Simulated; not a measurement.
# Single-point calculation, with input and output: IrO2

- system: IrO2 (6 atoms in the cell)
- method: DFT PBE, scalar-relativistic, plane waves, PAW, PAW set soft_1, no spin polarisation

The structure derives from an entry of the Crystallography Open Database. Figures and captions count atoms from 1; the log counts them from 0 in places.

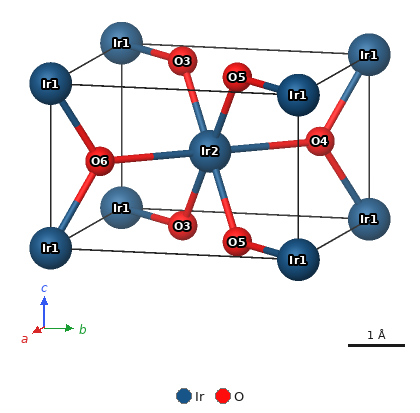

Figure 1. The input geometry (ball-and-stick view of the cell of the calculation, seen slightly off an axis; atoms are numbered from 1 in the order of the input). An atom can appear more than once, as a periodic image.

**The input**
```yaml
crystal:
  lattice:
    - [4.6531974499, 0.0, 0.0]
    - [0.0, 4.6531974499, 0.0]
    - [0.0, 0.0, 3.0124800291]
  atoms:
    - { symbol: Ir, position: [0.0, 0.0, 0.0] }
    - { symbol: Ir, position: [0.5, 0.5, 0.5] }
    - { symbol: O, position: [0.3454231982, 0.3454231982, 0.0] }
    - { symbol: O, position: [0.1545768018, 0.8454231982, 0.5] }
    - { symbol: O, position: [0.6545768018, 0.6545768018, 0.0] }
    - { symbol: O, position: [0.8454231982, 0.1545768018, 0.5] }
basis:
  ecutwfc: 520.0
kpoints:
  mp_grid: { grid: [10, 10, 12] }
hamiltonian:
  xc: pbe
  pseudopotentials: { kind: paw, paw: { folder: soft_1 } }
scf:
  occupations: { method: gaussian, width: 0.15 }
output:
  forces: true
  stress: true
  eigenvalues: true
  write_density: true
  write_potential: true
  elf: true
  volumetric_format: npy
```

Machine: 4 threads of Arm Neoverse V2, 24 GiB of memory available, shared host.

Command:
```bash
dft run input.yaml --threads 4 --pin off --max-ram 8192MiB --backend cpu --events-out ev --progress --plain --runs-dir out
```

**What the program printed**
```
Engine: dft, aarch64-unknown-linux-gnu
Pseudopotentials: kind: paw
Pseudopotential: Ir, paw, valence charge 17, recommended cutoff 420 eV (normal), [file]
Pseudopotential: O, paw, valence charge 6, recommended cutoff 420 eV (normal), [file]
Functional definition: PBE
  parameter kappa = 0.804
  parameter beta = 0.06672455060314922
  exchange = pbe_x(kappa = kappa, mu = beta*pi^2/3)
  correlation = pbe_c(beta = beta)
Crystal: 6 atoms, lattice volume = 65.227 Å³
Basis set: ecut = 520 eV, 1787 PW (Γ), exchange–correlation on 72×72×48 points (8 copies of the dense FFT grid, shifted against one another)
Bands: 35, of which v1, the nominal top of the filled ones, is band 29 counted from 1 (28 counted from 0)
Symmetry: 16 space group operations
Space group: P42/mnm (ITA 136), of the structure as read, at distance tolerance 4.0e-5 Å
k-points: 147 of 1200
Non-local potential: Ir, projectors of the file, l = 0: 3, l = 1: 2, l = 2: 2, l = 3: 1
Non-local potential: O, projectors of the file, l = 0: 2, l = 1: 2, l = 2: 1
PAW form: soft (Blöchl's): semilocal exchange-correlation on the pseudo side does not see the compensation charge
PAW one-centre angular grid: Ir, 590 points (default); XC on 64 Gauss nodes
PAW one-centre angular grid: O, 110 points (default); XC on 64 Gauss nodes
Initial density: superposition of atomic densities (chi_scale 0.1, normalization cell, long waves kept (reshape's long-wave potential 0.00 eV rms))
Initial wavefunctions: pseudopotential atomic-orbital guess
Functional: x = pbe(κ = 0.804, μ = 0.2195149727645171), c = pbe(β = 0.06672455060314922)
SCF iter   1: F=—  HF=-26133.997476 eV  |F-HF|=—  |Δ(HF+E_count)|=         —  Δρ=8.99e-2  dr2=2.46e0  ethr=3.10e-3  ⟨swp⟩=5.2  Hψ=19716  notcnv=0
preconditioner: auto → LDOS  [metal: Δε(μ)=0.018 eV  Ē_g=11.562 eV  σ=0.150 eV  W_gap=0.07  n_scr=18 (ndim 8)  ℏωp=29.8 eV  f_vac=0.020  D(μ)=2.71/eV (n_scr^D=22)  β→1.0]
SCF iter   2: F=—  HF=-26133.690513 eV  |F-HF|=—  |Δ(HF+E_count)|=   3.07e-1  Δρ=3.60e-2  dr2=4.59e-1  ethr=3.10e-3  ⟨swp⟩=2.5  Hψ=11188  notcnv=0  defer=74
SCF iter   3: F=—  HF=-26133.537301 eV  |F-HF|=—  |Δ(HF+E_count)|=   1.53e-1  Δρ=7.17e-3  dr2=2.62e-2  ethr=7.91e-4  ⟨swp⟩=2.0  Hψ=9882  notcnv=0  defer=74
SCF iter   4: F=—  HF=-26133.529797 eV  |F-HF|=—  |Δ(HF+E_count)|=   7.50e-3  Δρ=2.22e-3  dr2=3.05e-3  ethr=4.51e-5  ⟨swp⟩=2.4  Hψ=8732  notcnv=0  defer=58
SCF iter   5: F=—  HF=-26133.529197 eV  |F-HF|=—  |Δ(HF+E_count)|=   5.99e-4  Δρ=9.14e-4  dr2=2.44e-4  ethr=5.26e-6  ⟨swp⟩=2.6  Hψ=8523  notcnv=0  defer=58
SCF iter   6: F=—  HF=-26133.529126 eV  |F-HF|=—  |Δ(HF+E_count)|=   7.10e-5  Δρ=1.51e-4  dr2=8.31e-6  ethr=4.21e-7  ⟨swp⟩=2.1  Hψ=8120  notcnv=0  defer=55
SCF iter   7: F=—  HF=-26133.529141 eV  |F-HF|=—  |Δ(HF+E_count)|=   1.47e-5  Δρ=3.50e-5  dr2=5.48e-7  ethr=1.43e-8  ⟨swp⟩=2.0  Hψ=7740  notcnv=0  defer=55
SCF iter   8: F=-26133.529141 eV  HF=-26133.529141 eV  |F-HF|=8.44e-10  |Δ(HF+E_count)|=   1.74e-7  Δρ=4.91e-6  dr2=8.16e-9  ethr=1.72e-10  ⟨swp⟩=11.9  Hψ=37584  notcnv=0
SCF 1 converged in 8 iterations: F = -26133.529141 eV  dr2 = 8.16e-9
  greatest PAW one-centre occupation: 1.000 electrons in one spin orbital (limit 2), on the Ir atom at site 0 (counted from 0), in its partial waves of l = 0
SCF converged after 8 iterations
Free energy (F): -26133.529141 eV
Harris-Foulkes:  -26133.529141 eV  (|F-HF|=8.44e-10)
Internal energy: -26133.497504 eV  (E = F + TS)
E sigma→0 (E₀):  -26133.513323 eV
Entropy (-TS):   -0.031637 eV (-5.273 meV/atom)
Fermi energy:    14.673144 eV
--- Per-component energies (eV) ---
  E_band       = -487.269825
  E_kinetic    = 1770.113644
  E_local      = -5022.570965  (includes V_loc(G=0)·N_el)
  E_nonlocal   = 598.401034
  E_hartree    = 1890.807099
  E_xc         = -745.323423
  E_vxc        = -876.911792  (∫ρ·V_xc dr)
  E_paw        = -19184.832466  (= ΣΔE_a)
  E_vpaw       = -737.918616  (= ΣTr[D̂ρ^β])
  E_aug_tail   = 0.001061  (compensation charges beyond the density's cutoff)
  E_ewald      = -5440.093488
  E_smearing   = -0.031637  (= −TS)
  E_closure    = 0.000000  (closes the sum)
  Σ components = -26133.529141   (vs F -26133.529141, Δ=0.00e0)
--- Forces (eV/Å), atoms counted from 1 ---
  atom   1  Ir     0.00000000    -0.00000000     0.00000000
  atom   2  Ir     0.00000000    -0.00000000     0.00000000
  atom   3  O     -6.04918947    -6.04918947     0.00000000
  atom   4  O      6.04918947    -6.04918947     0.00000000
  atom   5  O      6.04918947     6.04918947     0.00000000
  atom   6  O     -6.04918947     6.04918947     0.00000000
  max |Σ_I F_I| component: 1.78e-15 eV/Å
--- Stress (GPa, compression-positive) ---
       22.973240       0.000000       0.000000
        0.000000      22.973240       0.000000
        0.000000       0.000000     111.204331
  P = ⅓ Tr σ = 52.3836 GPa (523.836 kbar)
--- Band table (eV; the first three rows and the last of 147) ---
  k-point 0: bands = ["-79.1103", "-79.1092", "-36.4558", "-36.4459", "-35.8353", "-35.8353", "-35.7901", "-35.7901", "-8.3412", "-7.6509", "-4.6826", "-4.6826", "3.9745", "4.2545", "4.3429", "4.3429", "6.5846", "8.7130", "8.7130", "9.1398", "9.9326", "10.0229", "11.3925", "11.3925", "11.6529", "11.6529", "11.9801", "13.0236", "13.8589", "14.0041", "15.5738", "16.3704", "21.3668", "21.4967", "21.4967"]
  k-point 1: bands = ["-79.1098", "-79.1087", "-36.4740", "-36.4644", "-35.8337", "-35.8337", "-35.7883", "-35.7883", "-8.2141", "-7.5312", "-4.7965", "-4.7965", "4.0822", "4.3570", "4.5504", "4.5504", "6.6713", "8.5247", "8.5247", "8.7538", "9.5704", "10.0022", "11.0490", "11.0490", "12.1974", "12.2813", "12.2813", "12.9880", "13.6756", "14.2540", "15.4488", "16.3747", "21.0064", "21.0064", "21.3851"]
  k-point 2: bands = ["-79.1083", "-79.1074", "-36.5233", "-36.5148", "-35.8292", "-35.8292", "-35.7833", "-35.7833", "-7.8536", "-7.1979", "-5.0883", "-5.0883", "4.3953", "4.6563", "5.1031", "5.1031", "6.9293", "7.8629", "8.0966", "8.0966", "8.6167", "10.2052", "10.8556", "10.8556", "12.5282", "12.8630", "13.1657", "13.1657", "13.1669", "14.7289", "15.0916", "16.2171", "20.1103", "20.1103", "21.5543"]
  k-point 146: bands = ["-79.1020", "-79.1020", "-36.7192", "-36.7192", "-35.8124", "-35.8124", "-35.7614", "-35.7614", "-6.1274", "-6.1274", "-5.8353", "-5.8353", "5.1587", "5.1587", "5.7941", "5.7941", "6.7073", "6.7073", "9.1842", "9.1842", "9.5951", "9.5951", "10.4049", "10.4049", "11.8200", "11.8200", "12.0204", "12.0204", "15.0429", "15.0429", "15.1998", "15.1998", "18.2519", "18.2519", "22.9272"]
```

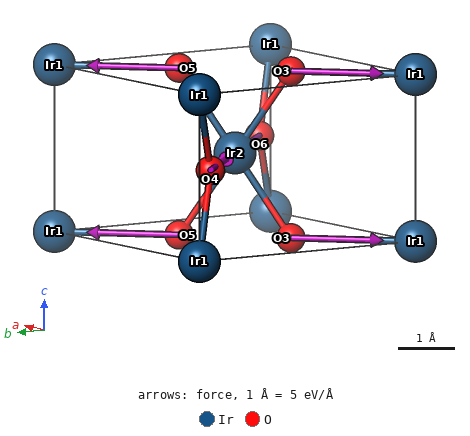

Figure 2. Forces on the atoms as pink arrows (ball-and-stick view of the cell of the calculation, seen at an oblique angle; atoms are numbered from 1 in the order of the input). The largest act on all 4 O atoms (8.55 eV/Å). The geometry is not a stationary point of this energy.

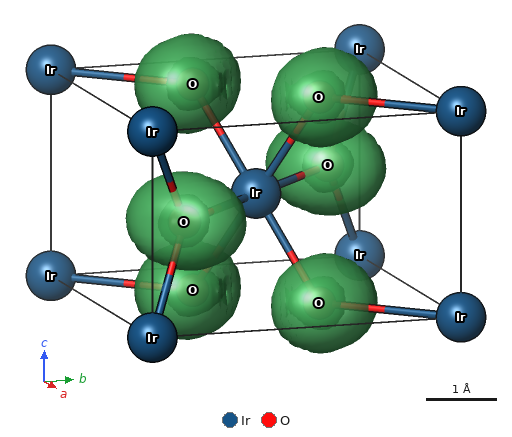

Figure 3. Isosurface of the ELF at 0.7 (green), seen slightly off an axis. Only the valence region is drawn (cores and ρ < 0.01 e/Å³ removed). Sticks mark near contacts. The outline is the cell set on symmetry axes. Values along the shortest contacts: Ir–O (1.82 Å): the ELF is about 0.25 at the midpoint; no shared pair; the contact is polar. The fields are those of the smooth PAW valence density.

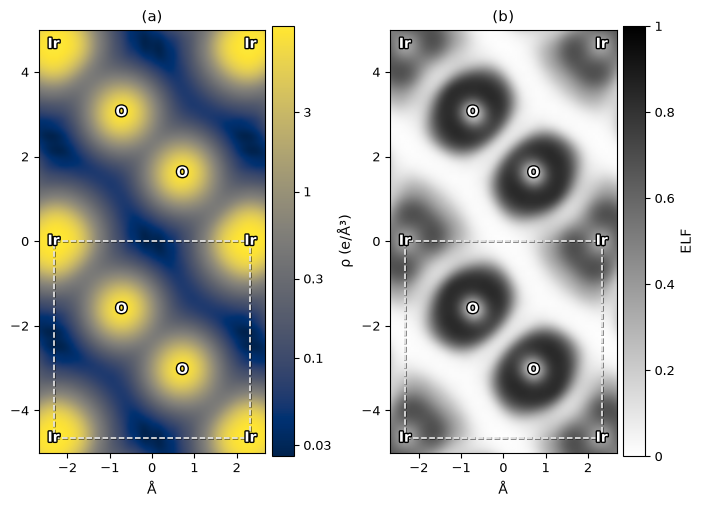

Figure 4. (a) valence charge density (pseudo); (b) ELF on the (001) plane of the conventional cell. Away from the nuclei the density in this plane falls to 0.03 e/Å³ at its lowest. The strong features right at Ir lie inside the PAW spheres (semicore, d or f shells) and say nothing about bonding.

**Results in brief**

| quantity | value |
| --- | --- |
| outcome | converged |
| space group (tolerance 0.01 Å) | P4₂/mnm (136) |
| electrons treated | 58 |
| free energy | −26133.5291 eV |
| Fermi energy | 14.673 eV |
| gap on the k-point mesh | none (metallic) |
| pressure | 52.38 GPa |
| largest force (length of the vector) | 8.555 eV/Å |
| wall time | 7.4 s (CPU time 29 s) |
| peak memory | 0.6 GiB |

**Remarks**

Spin–orbit coupling is left out, which matters for Ir.
